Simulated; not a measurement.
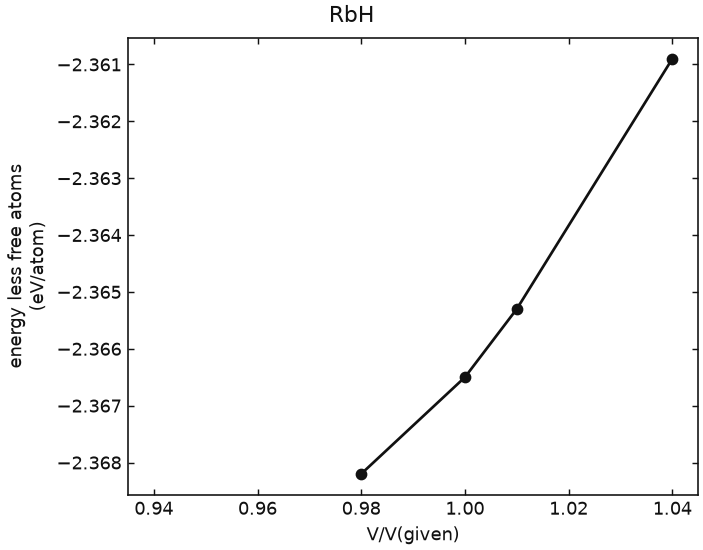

The figure shows the energy less free atoms against V/V(given) for RbH, space group Fm-3m (No. 225).

Cell as given: a = 4.269 Å, b = 4.269 Å, c = 4.269 Å, α = 60.00°, β = 60.00°, γ = 60.00°; 2 atoms.

Method: periodic Kohn-Sham DFT of a crystal at fixed atoms, scaled to the stated factor times the given cell; pressure positive in compression, energy less spherical unpolarised free atoms. Level: PBEsol.

```json
{"setting": "method", "value": "all-electron LAPW"}
{"setting": "relativity", "value": "scalar"}
{"setting": "k mesh", "value": "9×9×9"}
{"setting": "occupations", "value": "Fermi–Dirac"}
{"setting": "smearing width", "value": "0.01 eV"}
{"setting": "basis error target", "value": "1 (meV/atom)"}
{"setting": "nucleus", "value": "Gaussian"}
```

V(given) is 27.50 Å³/atom.

The point at V/V(given) 0.94 is left out of the plot. What does the calculation give there?

```csv
V/V(given),energy less free atoms (eV/atom)
0.94,-2.3694
```

Timing: 5 timed runs behind this (inputs of 2 atoms) took 3.2 to 4.5 s of wall time each (median 3.2 s), on one thread of Arm Neoverse V1. The hosts were shared, so the times are rough. The program was a development build.
